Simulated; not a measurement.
## Single-point calculation of HfTe2

- system: HfTe2 (slab, 6 atoms in the cell)
- method: DFT PBE+D3(BJ), scalar-relativistic, plane waves, PAW, PAW set soft_1, no spin polarisation

The structure derives from a Materials Project entry.

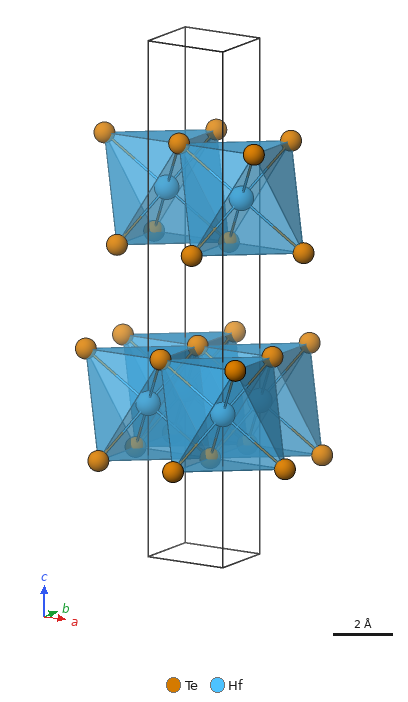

*The structure as given in the input (polyhedral view of the cell of the calculation, with the vacuum cut short, seen slightly off an axis; polyhedra are completed across the faces of the cell).*

Results in brief

| quantity | value |
| --- | --- |
| outcome | converged |
| electrons treated | 116 |
| free energy | −59371.6167 eV |
| work function, top face | 4.76 eV |
| work function, bottom face | 4.76 eV |
| Fermi energy | 3.879 eV |
| gap on the k-point mesh | none (metallic) |
| work function (upper face) | 4.76 eV |
| largest force (length of the vector) | 0.062 eV/Å |
| hardware | 2 threads of Intel Xeon (Granite Rapids), 32 GiB of memory available, shared host |
| wall time | 17 s (CPU time 34 s) |
| peak memory | 0.88 GiB |

The program warns: the exchange-correlation potential is rough where the density is thin. Spin–orbit coupling is left out, which matters for Hf.

Input file
```yaml
crystal:
  lattice:
    - [3.9029809568, 0.0, 0.0]
    - [-1.9514904784, 3.3800806591, 0.0]
    - [0.0, 0.0, 24.6851090877]
  atoms:
    - { symbol: Te, position: [0.6666666667, 0.3333333333, 0.1822961359] }
    - { symbol: Hf, position: [0.0, 0.0, 0.2550637816] }
    - { symbol: Te, position: [0.3333333333, 0.6666666667, 0.3278314272] }
    - { symbol: Te, position: [0.6666666667, 0.8333333333, 0.4748836435] }
    - { symbol: Hf, position: [0.0, 0.5, 0.5476512892] }
    - { symbol: Te, position: [0.3333333333, 1.1666666667, 0.6204189349] }
basis:
  ecutwfc: 420
kpoints:
  mp_grid: { grid: [9, 9, 1] }
hamiltonian:
  xc: pbe
  pseudopotentials: { kind: paw, paw: { folder: soft_1 } }
  dispersion: d3bj
scf:
  occupations: { method: gaussian, width: 0.1 }
output:
  forces: true
  eigenvalues: true
  write_density: true
  write_potential: true
  elf: true
  volumetric_format: npy
efield:
  axis: 3
  dipole_correction: true
  ramp_width: 0.04
```

Launch command:
```bash
dft run input.yaml --threads 2 --pin off --max-ram 6144MiB --backend cpu --events-out ev --progress --plain --runs-dir out
```

What the program printed
```
Engine: dft, x86_64-unknown-linux-gnu
Pseudopotentials: kind: paw
Pseudopotential: Te, paw, valence charge 16, recommended cutoff 420 eV (normal), [file]
Pseudopotential: Hf, paw, valence charge 26, recommended cutoff 420 eV (normal), [file]
Functional definition: PBE
  parameter kappa = 0.804
  parameter beta = 0.06672455060314922
  exchange = pbe_x(kappa = kappa, mu = beta*pi^2/3)
  correlation = pbe_c(beta = beta)
Crystal: 6 atoms, lattice volume = 325.656 Å³
Basis set: ecut = 420 eV, 6455 PW (Γ), exchange–correlation on 54×54×360 points (8 copies of the dense FFT grid, shifted against one another)
Bands: 70, of which v1, the nominal top of the filled ones, is band 58 counted from 1 (57 counted from 0)
Symmetry: 2 space group operations
k-points: 25 of 81 (time reversal used)
Non-local potential: Te, projectors of the file, l = 0: 2, l = 1: 2, l = 2: 2, l = 3: 1
Non-local potential: Hf, projectors of the file, l = 0: 3, l = 1: 2, l = 2: 2, l = 3: 3
PAW form: soft (Blöchl's): semilocal exchange-correlation on the pseudo side does not see the compensation charge
PAW one-centre angular grid: Te, 590 points (default); XC on 64 Gauss nodes
PAW one-centre angular grid: Hf, 590 points (default); XC on 64 Gauss nodes
Initial density: superposition of atomic densities (neutral atoms: chi_scale 0, normalization atom)
Initial wavefunctions: pseudopotential atomic-orbital guess
Functional: x = pbe(κ = 0.804, μ = 0.2195149727645171), c = pbe(β = 0.06672455060314922)
iter 1 solved again at ethr=1.81e-3 eV; its pass at ethr=3.10e-3 eV (dr2=2.10e0 eV) is discarded
SCF iter   1: F=—  HF=-59372.099709 eV  |F-HF|=—  |Δ(HF+E_count)|=         —  Δρ=2.13e-2  dr2=2.09e0  ethr=1.81e-3  p=0.000 e·Å  D=9.05e-7 V/Å  ΔV_dip=-0.00 eV  dr2_dipole=3.57e-10  V_vac-E_F(+/−)=5.57/5.57 eV  ⟨swp⟩=1.3  Hψ=8915  notcnv=0
efield: sawtooth ramp at fractional position 0.8814 (placed from the atoms, in the widest stretch of the axis that holds none; the zero of the levels goes with the place), width 0.0400; the density the first Hamiltonian is built on has a dipole p = 0.000 e·Å; the dipole correction subtracts the counter field D = 9.05e-7 V/Å, which shifts the + side's vacuum level by -0.00 eV against the − side's; the planar-averaged density in the ramp window peaks in size at 6.5e-6 e/Å³
preconditioner: auto → LDOS  [metal: Δε(μ)=0.073 eV  Ē_g=11.159 eV  σ=0.100 eV  W_gap=0.37  n_scr=84 (ndim 8)  ℏωp=15.9 eV  f_vac=0.434  D(μ)=1.16/eV (n_scr^D=6)  β→1.0]
SCF iter   2: F=—  HF=-59372.112965 eV  |F-HF|=—  |Δ(HF+E_count)|=   1.33e-2  Δρ=1.55e-2  dr2=1.32e0  ethr=1.80e-3  p=-0.000 e·Å  D=-1.96e-4 V/Å  ΔV_dip=0.00 eV  dr2_dipole=6.10e-6  V_vac-E_F(+/−)=4.14/4.14 eV  ⟨swp⟩=4.0  Hψ=5023  notcnv=0  defer=82
SCF iter   3: F=—  HF=-59371.656960 eV  |F-HF|=—  |Δ(HF+E_count)|=   4.56e-1  Δρ=4.48e-3  dr2=8.50e-2  ethr=1.14e-3  p=0.000 e·Å  D=1.66e-4 V/Å  ΔV_dip=-0.00 eV  dr2_dipole=1.89e-7  V_vac-E_F(+/−)=4.85/4.85 eV  ⟨swp⟩=3.2  Hψ=3544  notcnv=0  defer=105
SCF iter   4: F=—  HF=-59371.619400 eV  |F-HF|=—  |Δ(HF+E_count)|=   3.76e-2  Δρ=1.58e-3  dr2=1.13e-2  ethr=7.33e-5  p=-0.000 e·Å  D=-6.28e-6 V/Å  ΔV_dip=0.00 eV  dr2_dipole=7.59e-8  V_vac-E_F(+/−)=4.81/4.81 eV  ⟨swp⟩=2.0  Hψ=3345  notcnv=0  defer=130
SCF iter   5: F=—  HF=-59371.616435 eV  |F-HF|=—  |Δ(HF+E_count)|=   2.97e-3  Δρ=4.24e-4  dr2=6.07e-4  ethr=9.74e-6  p=0.000 e·Å  D=8.81e-7 V/Å  ΔV_dip=-0.00 eV  dr2_dipole=2.03e-8  V_vac-E_F(+/−)=4.75/4.75 eV  ⟨swp⟩=2.1  Hψ=2845  notcnv=0  defer=130
SCF iter   6: F=—  HF=-59371.616647 eV  |F-HF|=—  |Δ(HF+E_count)|=   2.12e-4  Δρ=1.26e-4  dr2=3.19e-5  ethr=5.23e-7  p=0.000 e·Å  D=3.70e-6 V/Å  ΔV_dip=-0.00 eV  dr2_dipole=4.17e-10  V_vac-E_F(+/−)=4.76/4.76 eV  ⟨swp⟩=2.2  Hψ=2138  notcnv=0  defer=130
SCF iter   7: F=—  HF=-59371.616720 eV  |F-HF|=—  |Δ(HF+E_count)|=   7.26e-5  Δρ=3.99e-5  dr2=2.60e-6  ethr=2.75e-8  p=-0.000 e·Å  D=-5.60e-7 V/Å  ΔV_dip=0.00 eV  dr2_dipole=3.71e-11  V_vac-E_F(+/−)=4.76/4.76 eV  ⟨swp⟩=2.1  Hψ=2867  notcnv=0  defer=130
SCF iter   8: F=—  HF=-59371.616725 eV  |F-HF|=—  |Δ(HF+E_count)|=   5.25e-6  Δρ=6.10e-6  dr2=1.47e-7  ethr=2.24e-9  p=0.000 e·Å  D=9.99e-7 V/Å  ΔV_dip=-0.00 eV  dr2_dipole=1.14e-9  V_vac-E_F(+/−)=4.76/4.76 eV  ⟨swp⟩=2.0  Hψ=2426  notcnv=0  defer=130
SCF iter   9: F=-59371.616725 eV  HF=-59371.616725 eV  |F-HF|=1.03e-8  |Δ(HF+E_count)|=   9.24e-8  Δρ=1.71e-6  dr2=9.10e-9  ethr=8.62e-11  p=0.000 e·Å  D=6.48e-7 V/Å  ΔV_dip=-0.00 eV  dr2_dipole=5.64e-10  V_vac-E_F(+/−)=4.76/4.76 eV  ⟨swp⟩=18.5  Hψ=15732  notcnv=0
SCF 1 converged in 9 iterations: F = -59371.616725 eV  dr2 = 9.10e-9
  greatest PAW one-centre occupation: 0.998 electrons in one spin orbital (limit 2), on the Hf atom at site 4 (counted from 0), in its partial waves of l = 0
```

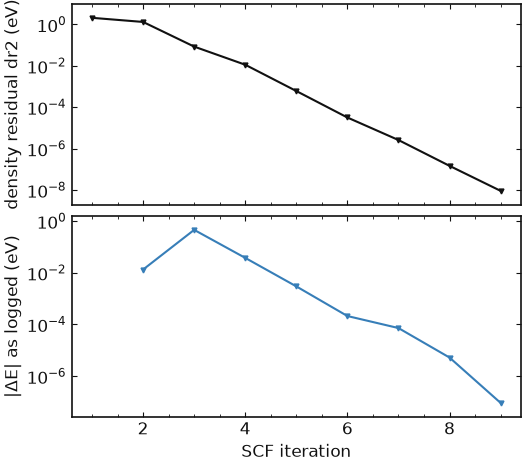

*Convergence of the self-consistent field: density residual dr2 and size of the energy change against the SCF iteration.*

The residual falls at every step.

```
WARN: The output density's exchange-correlation potential varies sharply where the density is thin. Do not read a vacuum level from v_tot or v_xc, or from such a field of the output density. On a cell that repeats whose density bears no net charge and no dipole along the vacuum's axis use v_es (v_loc + v_h of the components); under efield.dipole_correction with no amplitude use v_es + v_field, which holds any external_charges[].barrier, or the levels of the report's work_function block, which leave it out; under a non-zero efield.amplitude the vacuum is tilted and has no level; on a cell that repeats and bears such a dipole with no correction it is tilted too, and efield.dipole_correction with no amplitude gives each side of its ramp a level where efield: is served; in a cell that repeats whose density bears a net charge (total_charge, or a fill off its count) it is curved and has none; of a slab under crystal.periodic whose density bears no net charge use v_es, which has a level on each side, short of where the two are joined; of another it falls or rises all the way out and has none; of a slab beside external_charges read slab_vacuum_level instead, which it has where they leave it neutral. The grid or the basis barely resolves most such structure, and the values can differ between equally converged runs; as a rule a tighter scf.convergence.dr2_threshold does not remove it. Where the density itself ripples (under the LDA too) a higher basis.ecutwfc lessens it. The files hold the spikes' plane waves up to the density's cutoff. Files: v_tot_of_output_density and the like, and their columns of v_z.tsv (output.write_potential); v_xc_of_output_density and the like, and their columns of v_comp_z.tsv (output.write_potential_components). Measured: with its Gaussian average of σ = 0.25 Å subtracted twice, the exchange-correlation potential is over 0.1 eV at 4 of the grid points where the equally averaged density (valence and model cores) is under 1e-3 e/Å³, and 0.204 eV at the most among them, at an averaged density of 2.7e-8 e/Å³. The input density's (outcome.potential() and, of a run that writes arrays, v_tot and v_xc) is over 0.1 eV, so measured, at 5 points of its own thin density, 0.104 eV at the most. See output.write_potential in the manual, Limitations
SCF converged after 9 iterations
Free energy (F): -59371.616725 eV
Harris-Foulkes:  -59371.616725 eV  (|F-HF|=1.03e-8)
Internal energy: -59371.603131 eV  (E = F + TS)
E sigma→0 (E₀):  -59371.609928 eV
Entropy (-TS):   -0.013594 eV (-2.266 meV/atom)
Fermi energy:    3.878517 eV
Dipole field:    D = 0.000026 V/Å  (p = 0.000046 e·Å, saw-weighted, corrected)
Work function:   Φ+ = 4.7560 eV   Φ− = 4.7566 eV
Levels:          The Fermi level and band energies are counted from a zero that moves with the ramp; work functions are not
--- Per-component energies (eV) ---
  E_band       = -2136.223215
  E_kinetic    = 1500.406178
  E_local      = -103756.427184  (includes V_loc(G=0)·N_el)
  E_nonlocal   = 386.223185
  E_hartree    = 51177.931030
  E_xc         = -1019.900447
  E_vxc        = -913.560259  (∫ρ·V_xc dr)
  E_paw        = -34083.873727  (= ΣΔE_a)
  E_vpaw       = -1708.729523  (= ΣTr[D̂ρ^β])
  E_aug_tail   = 0.000521  (compensation charges beyond the density's cutoff)
  E_efield     = 0.000000  (sawtooth field / dipole correction)
  E_vefield    = 0.000000  (∫n·V_field dr)
  E_ewald      = 26426.170875
  E_disp       = -2.133562  (pairwise vdW)
  E_smearing   = -0.013594  (= −TS)
  E_closure    = -0.000000  (closes the sum)
  Σ components = -59371.616725   (vs F -59371.616725, Δ=0.00e0)
--- Forces (eV/Å), atoms counted from 1 ---
  atom   1  Te    -0.00849722    -0.00490587     0.01857889
  atom   2  Hf    -0.00149484    -0.00086305     0.06210609
  atom   3  Te    -0.03682398    -0.02126034    -0.04167736
  atom   4  Te     0.03682311     0.02125983     0.04165982
  atom   5  Hf     0.00149454     0.00086288    -0.06210578
  atom   6  Te     0.00849748     0.00490602    -0.01856039
  max |Σ_I F_I| component: 1.26e-6 eV/Å
--- Band table (eV; the first three rows and the last of 25) ---
  k-point 0: bands = ["-58.9321", "-58.9320", "-32.4836", "-32.4831", "-32.4800", "-32.4798", "-32.4659", "-32.4654", "-32.4621", "-32.4619", "-32.4573", "-32.4551", "-32.4365", "-32.4365", "-32.4362", "-32.4362", "-32.4146", "-32.4146", "-32.4140", "-32.4140", "-32.4028", "-32.4028", "-27.5190", "-27.5189", "-27.5126", "-27.5126", "-27.5099", "-27.5098", "-8.9002", "-8.8998", "-8.8752", "-8.8749", "-8.8747", "-8.8747", "-8.8604", "-8.8602", "-8.8602", "-8.8600", "-8.8557", "-8.8555", "-8.8552", "-8.8550", "-8.1925", "-8.0881", "-7.2181", "-7.0657", "-0.9961", "-0.4667", "1.9102", "1.9865", "1.9963", "2.0020", "2.0023", "2.9028", "4.3735", "4.3880", "4.4093", "4.4326", "4.7455", "4.9185", "4.9191", "4.9215", "4.9240", "5.1207", "7.8182", "8.0374", "8.0725", "8.0916", "8.1218", "8.1736"]
  k-point 1: bands = ["-58.9318", "-58.9318", "-32.4835", "-32.4830", "-32.4796", "-32.4794", "-32.4659", "-32.4654", "-32.4622", "-32.4620", "-32.4570", "-32.4548", "-32.4364", "-32.4364", "-32.4358", "-32.4358", "-32.4148", "-32.4148", "-32.4141", "-32.4141", "-32.4024", "-32.4024", "-27.5208", "-27.5207", "-27.5160", "-27.5159", "-27.5138", "-27.5138", "-8.8984", "-8.8981", "-8.8761", "-8.8759", "-8.8735", "-8.8731", "-8.8618", "-8.8616", "-8.8599", "-8.8597", "-8.8578", "-8.8575", "-8.8554", "-8.8552", "-8.0582", "-7.9526", "-7.1646", "-7.0180", "-0.8408", "-0.3150", "1.2834", "1.5427", "2.0269", "2.0279", "2.4324", "3.1304", "3.1407", "3.2156", "3.8242", "3.8251", "4.7208", "4.8433", "5.3650", "5.4873", "5.4912", "5.7024", "7.3432", "7.5445", "7.9841", "7.9849", "8.1974", "8.4257"]
  k-point 2: bands = ["-58.9313", "-58.9312", "-32.4835", "-32.4830", "-32.4786", "-32.4784", "-32.4657", "-32.4654", "-32.4623", "-32.4622", "-32.4561", "-32.4538", "-32.4365", "-32.4365", "-32.4343", "-32.4343", "-32.4153", "-32.4153", "-32.4141", "-32.4141", "-32.4015", "-32.4015", "-27.5457", "-27.5456", "-27.5194", "-27.5193", "-27.5086", "-27.5086", "-8.8944", "-8.8941", "-8.8793", "-8.8791", "-8.8708", "-8.8704", "-8.8641", "-8.8637", "-8.8606", "-8.8604", "-8.8594", "-8.8592", "-8.8547", "-8.8545", "-7.6920", "-7.5824", "-7.0186", "-6.8889", "-0.4345", "0.0437", "0.6541", "0.8812", "1.5583", "1.5917", "2.0511", "2.0520", "2.5535", "3.0774", "3.2563", "3.2650", "4.3734", "4.4399", "5.7502", "6.0044", "6.0109", "6.1287", "7.0725", "7.4873", "7.9391", "7.9425", "8.7709", "9.0058"]
  k-point 24: bands = ["-58.9301", "-58.9300", "-32.4807", "-32.4804", "-32.4800", "-32.4796", "-32.4675", "-32.4670", "-32.4605", "-32.4603", "-32.4542", "-32.4520", "-32.4364", "-32.4364", "-32.4315", "-32.4315", "-32.4159", "-32.4159", "-32.4145", "-32.4145", "-32.3996", "-32.3996", "-27.5933", "-27.5933", "-27.5343", "-27.5342", "-27.4933", "-27.4933", "-8.8877", "-8.8875", "-8.8859", "-8.8857", "-8.8737", "-8.8733", "-8.8638", "-8.8636", "-8.8596", "-8.8594", "-8.8549", "-8.8547", "-8.8540", "-8.8538", "-6.8031", "-6.7149", "-6.5370", "-6.4722", "-1.0703", "-1.0406", "0.0766", "0.2341", "1.1273", "1.3200", "1.5353", "1.6193", "1.7764", "2.0913", "2.1431", "2.3645", "4.3468", "4.6174", "6.4658", "6.4829", "6.5636", "6.5720", "7.3764", "7.5119", "7.7247", "7.8541", "8.5353", "9.1195"]
```

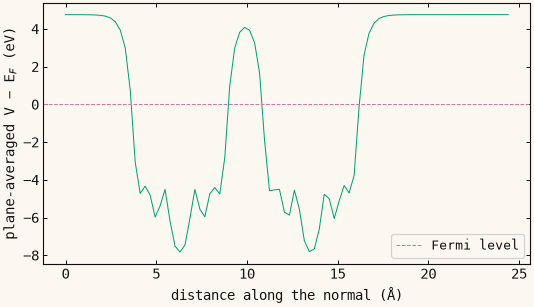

*Plane average of the electrostatic potential energy of an electron across the cell, from the Fermi level.*

The vacuum level lies 4.76 eV above the Fermi level.

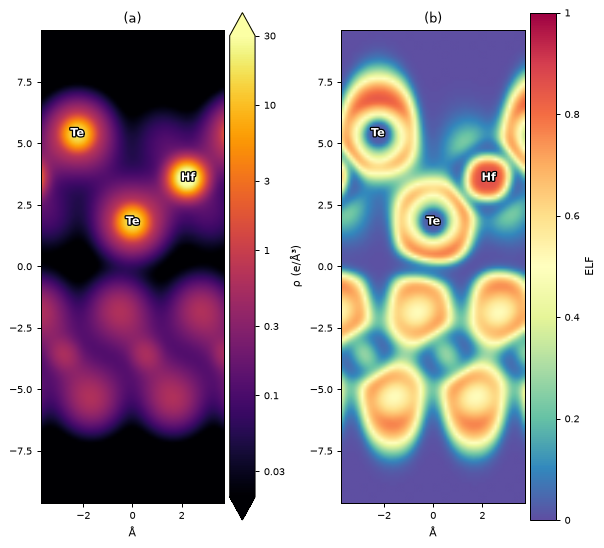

*(a) valence pseudo-density; (b) electron localisation function on the (110) plane of the calculation cell, a cut from vacuum to vacuum.*

The section cuts through Te and Hf sites. Hf–Te (2.88 Å): the density is about 0.36 e/Å³ at the midpoint; the ELF is about 0.55 at the midpoint (a polar contact without a shared pair, in a metal). The density dies away to nearly zero in the vacuum. The strong features right at Hf lie inside the PAW spheres (semicore, d or f shells) and say nothing about bonding. Core electrons are frozen (PAW), so the fields are smoothed inside the atomic spheres.

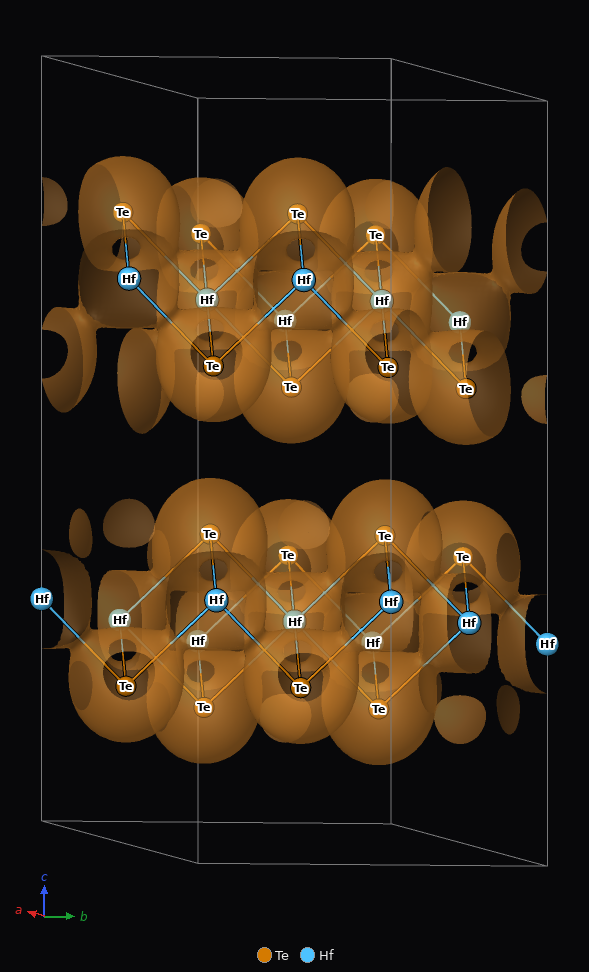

*Isosurface of the valence pseudo-density at 0.3 e/Å³ (orange), seen at an oblique angle. Sticks mark near contacts.*

At this value the density is joined into sheets; it holds about 85 % of the electrons treated as valence (semicore included). On the grid the lowest density along these lines, outside the cores, is 0.34 e/Å³ (Hf–Te, 2.88 Å).
